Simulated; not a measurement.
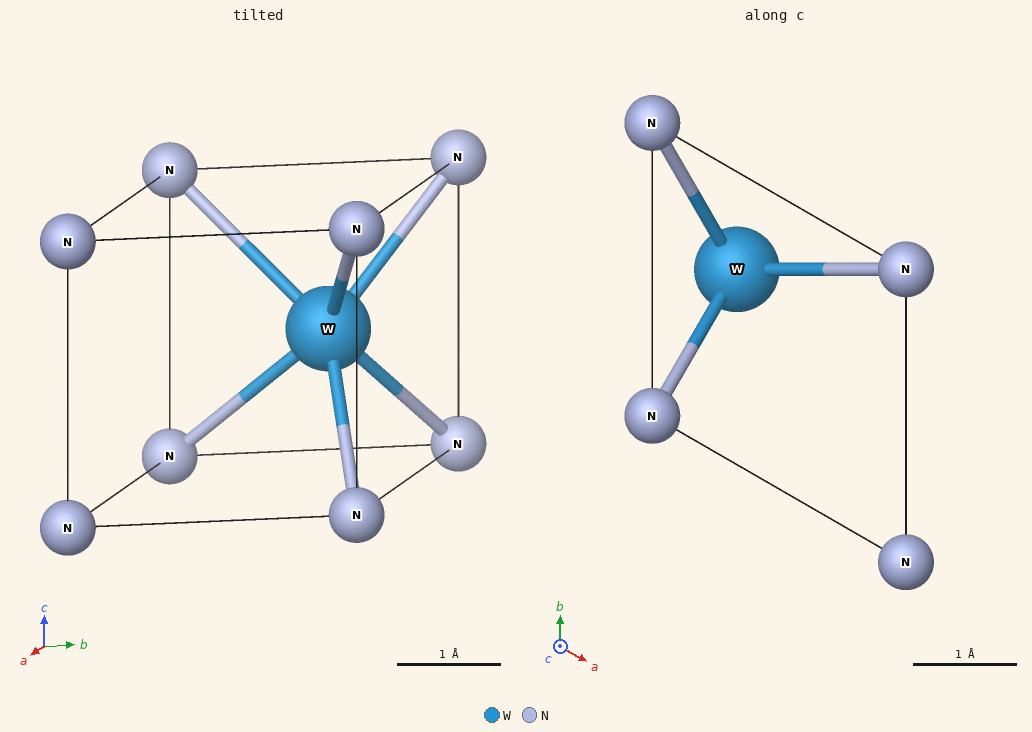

View slightly off an axis and along the c axis, drawn as a ball-and-stick model. Thin lines show the conventional unit cell, with boundary atoms drawn in all their periodic places. Cell: a = 2.87 Å, b = 2.87 Å, c = 2.90 Å, α = 90.00°, β = 90.00°, γ = 120.00°.

Its origin is a structure as deposited in the Crystallography Open Database. Earlier steps of the study may have refined or changed the cell and positions. The program was used for an electronic-structure calculation on it.

**Explain the picture.**

Formula: WN. The symmetry is that of P-6m2 (No. 187), on a primitive hexagonal lattice. In terms of structure types, this is tungsten carbide (WC) type. Cell content 1 W, 1 N; Z = 1. Every W atom has eight W and six N (about 2.9 Å to W, 2.2 Å to N) as neighbours. Each N has six W in a trigonal prismatic arrangement at about 2.2 Å. The bonds build a three-dimensional framework.

All computed values are from the program, DFT PBE, scalar-relativistic, plane waves, PAW. Settings: an energy cutoff of 420 eV, Brillouin-zone sampling on an 18×18×14 mesh, Gaussian smearing of 0.1 eV, no spin polarisation.

**How large a gap does the method give, if there is one?**

No gap: in this calculation bands cross the Fermi level.

**What charge does Bader's analysis assign to each element?**

W +1.44 e; N -1.44 e.

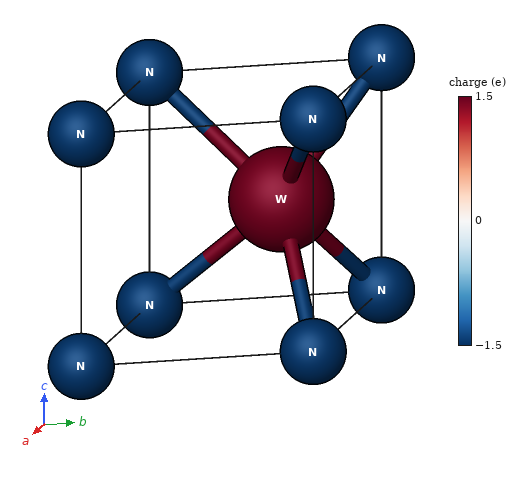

The atoms coloured by those charges. The run's cell of 2 atoms is drawn.

**Do the forces and the stress vanish for this geometry?**

Yes. All forces vanish to within 0.01 eV/Å. The pressure is 0.0 GPa, close to zero.

The PBE single point behind this (2 atoms in its input) took 51 s on one thread of Intel Xeon Platinum 8259CL (Skylake/Cascade Lake). Launch command: `dft run input.yaml --threads 1 --pin off --max-ram 2560MiB --backend cpu --events-out ev --progress --plain --runs-dir out`. The host was shared, so the time is rough. The program was a development build.
